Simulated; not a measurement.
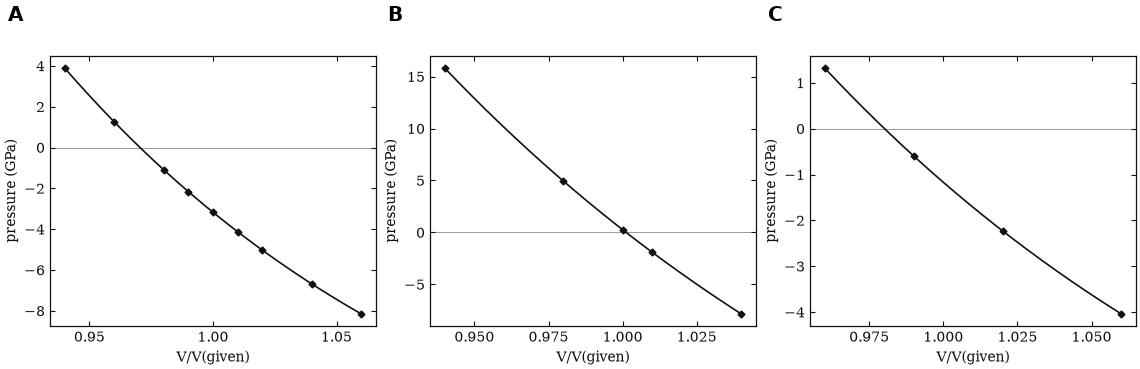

Each panel shows the pressure against V/V(given) for one of these solids: RbScS₂, R-3m (No. 166), 24.0 Å³/atom; SiC, P6_3mc (No. 186), 10.3 Å³/atom; TiGa₃, I4/mmm (No. 139), 15.7 Å³/atom.

How it was computed, with an electronic-structure code: periodic Kohn-Sham DFT of a crystal at fixed atoms, scaled to the stated factor times the given cell; pressure positive in compression. Level: PBEsol.

Which panel belongs to which solid?

Answer. A is TiGa₃ (pressure from −8.2 GPa to 3.9 GPa); B is SiC (pressure from −7.8 GPa to 15.8 GPa); C is RbScS₂ (pressure from −4.040 GPa to 1.321 GPa).

For RbScS₂, limits of the calculation: the atomic fractions, and in a volume scan the shape, are frozen while scaling, which makes layered, chain and framework solids too stiff.

For SiC, limits of the calculation: PAW files made with PBE; the atomic fractions, and in a volume scan the shape, are frozen while scaling, which makes layered, chain and framework solids too stiff.

For TiGa₃, limits of the calculation: PAW files made with PBE; no gap: field gradients move with the k mesh; the atomic fractions, and in a volume scan the shape, are frozen while scaling, which makes layered, chain and framework solids too stiff.

Timing: 18 timed runs behind this (inputs of 4 atoms) took 3.6 to 37 s of wall time each (median 8.2 s), on one thread of various AMD EPYC and Intel Xeon processors. Launch command of the longest: `dft run input.yaml --threads 1 --pin off --max-ram 4096MiB --backend cpu --events-out ev --progress --plain --runs-dir out`. The hosts were shared, so the times are rough. The program was a development build.
